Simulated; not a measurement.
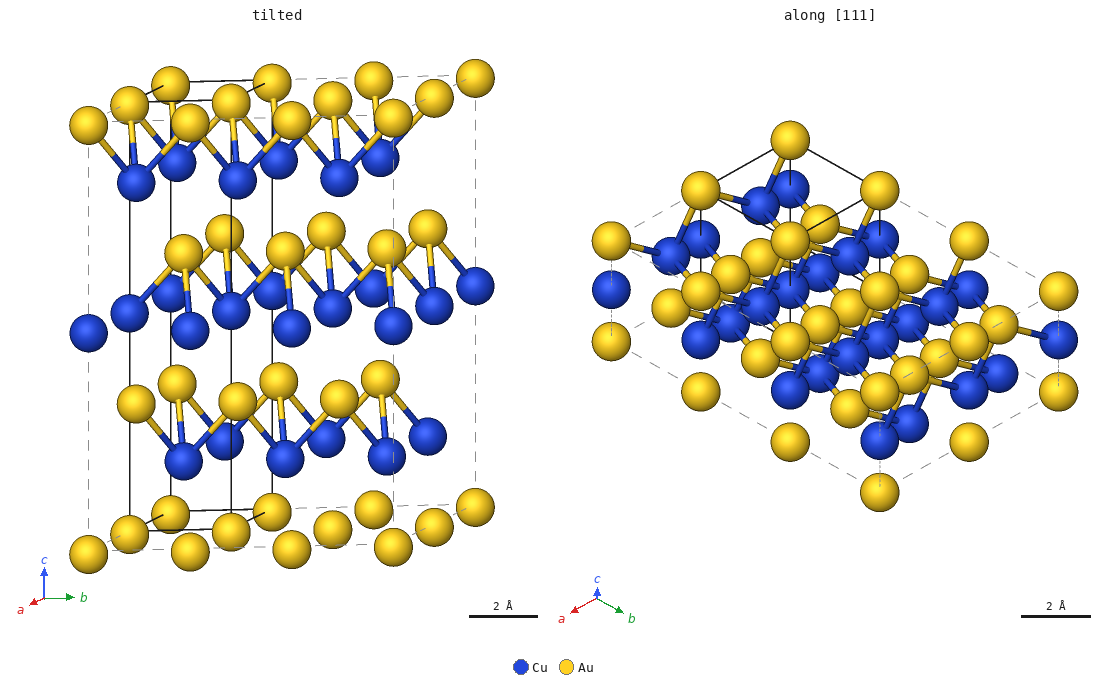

Ball-and-stick drawing of the structure, looking slightly off an axis and along [111]. The drawing covers 2×3×1 cells, and the solid lines enclose one conventional unit cell.

- The formula is CuAu.
- Space group R3m (No. 160), lattice rhombohedral (trigonal R).
- The cell has 6 atoms, namely 3 Cu, 3 Au.
- Taking every contact within bonding distance, one finds Cu 3 and Au 3. Some metal-metal contacts may not be counted.

It goes back to a structure listed in the Materials Project. The cell was then strained or its atoms displaced on purpose. It was run through an electronic-structure code as a DFT input.

At this level of theory the cell isn't at rest (stretched, at -7 GPa and forces up to 1.0 eV/Å), so its distances can differ from those at equilibrium, the more so the softer the solid.

Run time: the PBE single point behind this (2 atoms in its input) took 88 s of wall time on one thread (processor not recorded). The program was a development build.
